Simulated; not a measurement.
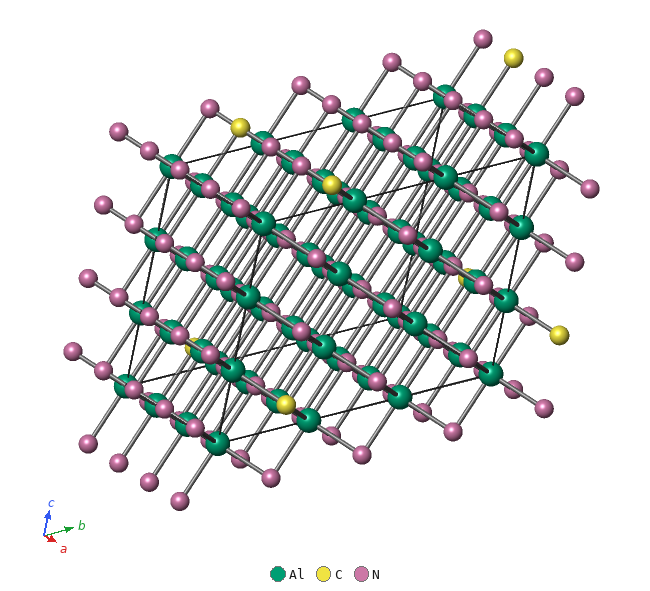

This ball-and-stick model is shown slightly off an axis. The edges of the simulation cell are marked. A few atoms beyond the faces are included.

The composition is Al27CN26.

### What lies around N?

Each N has six Al in an octahedral arrangement.

### What lies around C?

Each C has six Al in an octahedral arrangement.

### Describe the connectivity.

The bonds build a three-dimensional framework.

The cell started as an entry, possibly a prediction, of the Crystallography Open Database, repeated into a supercell with a point defect put in. Earlier steps of the study may have refined or changed the cell and positions. A calculation with the program used it as input.

At this level of theory the cell isn't at rest (compressed, at 29 GPa and force components up to 1.5 eV/Å), so its distances can differ from those at equilibrium, the more so the softer the solid.

Time and hardware: the run behind this (54 atoms in its input) took 59 s of wall time on one thread of Arm Neoverse V1. The host was shared with other jobs. The program was a development build.
